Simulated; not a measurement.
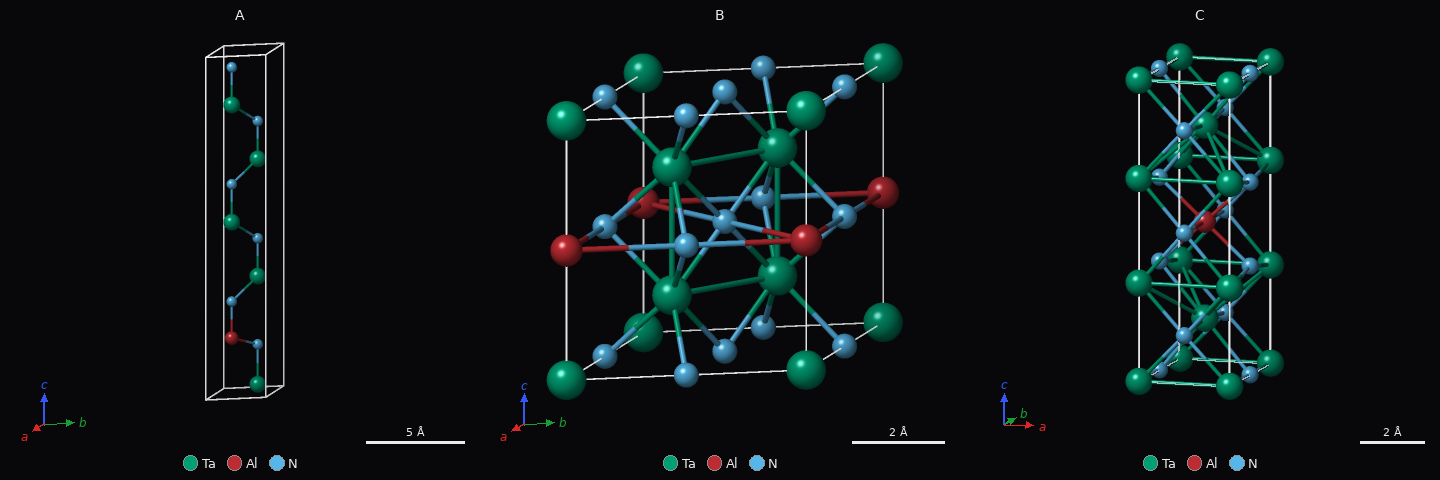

Three structures of Ta₅AlN₆, each relaxed to rest (conventional cells in solid outline, small ones repeated, each panel with its own scale). Method: DFT PBE, scalar-relativistic, plane waves, PAW, without spin polarisation.

Question: Name the structure in each panel.

Answer: A: 12 atoms a cell on a primitive hexagonal lattice, P3m1; B: 12 atoms a cell on a primitive hexagonal lattice, P6/mmm; C: 12 atoms a cell on a primitive orthorhombic lattice, Pmmm.

Question: Which of these is lowest in energy, and how far above it do the others lie?

Answer: C, then A (+84 meV/atom) and B (+206 meV/atom), energies at zero smearing.

Question: Collect the results in a table.

Answer:
| panel | structure | E − E(lowest) (meV/atom) | volume (Å³/atom) | gap (eV) |
| --- | --- | --- | --- | --- |
| C | Pmmm | 0 | 10.5 | metal |
| A | P3m1 | 84 | 12.7 | metal |
| B | P6/mmm | 206 | 11.8 | metal |

Some of these may be structure types tried for this composition rather than known phases, and the most stable form need not be among them. Gaps are taken on the k-mesh, the band path or extra points of each run.

Wall time of the runs with 12 atoms in the input: PBE cell relaxation, 4.8 min on 4 threads of Arm Neoverse V1; PBE single point (2 runs), 5.3 to 5.9 min each on one thread of Intel Xeon at 2.5 GHz (Skylake/Cascade Lake). Each time covers all that its run computed. The hosts were shared, so the times are rough. The program was a development build.
